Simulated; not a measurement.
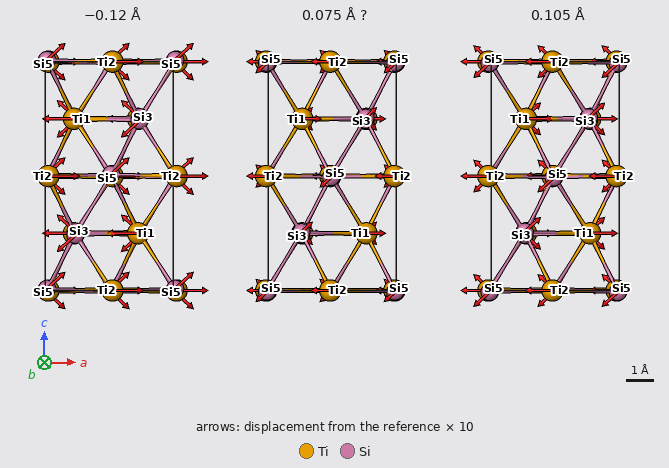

Energy scan for a crystal of TiSi$_{2}$ (Fddd), in which a normal mode at the zone centre is frozen in with the cell fixed, the amplitude being the largest displacement of an atom. A ball-and-stick model of the conventional cell (4 times the calculation's cell), seen along the b axis. Red arrows: displacements from the reference. Lengths and directions refer to the drawn axes.

All numbers below come from DFT PBEsol, scalar-relativistic, plane waves, PAW. Settings: plane-wave cutoff 420 eV; k-point mesh 14 × 14 × 14; occupations gaussian; smearing width 0.15 eV; no spin polarisation. Energies (free energies at the smearing named) are counted from the relaxed crystal.

```csv
largest displacement (Å),E − E(ref) (meV/cell)
−0.120,312
−0.060,78
0.000,0
0.015,5
0.030,19
0.045,44
0.075,?
0.090,175
0.105,239
```

**One row is withheld. What is its energy?**

A straight line between the two neighbours gives 131 meV/cell. A cubic through the four nearest rows (0.030, 0.045, 0.090, 0.105) gives, with Lagrange weights, (−0.2000)(19) + (0.5000)(44) + (1.0000)(175) + (−0.3000)(239) = 121 meV/cell. The calculation gives 121 meV/cell, so the cubic is right to the digits shown and the straight line 10 meV/cell too high, as the curve bends upwards here.

The whole profile:

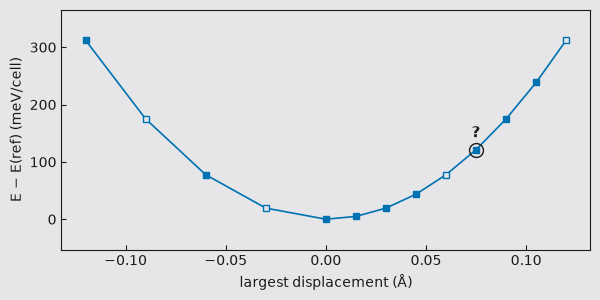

Wall time of the runs, where recorded: PBEsol single point (9 runs, 6 atoms), 17 to 31 s each; PBEsol phonon run, 7 min. They ran on 2 threads of Intel Xeon 6975P-C (Granite Rapids). Launch command: `dft run input.yaml --threads 2 --pin off --max-ram 5120MiB --backend cpu --events-out ev --progress --plain --runs-dir out`. Each time covers all that its run computed. The hosts were shared, so the times are rough. The program was a development build.
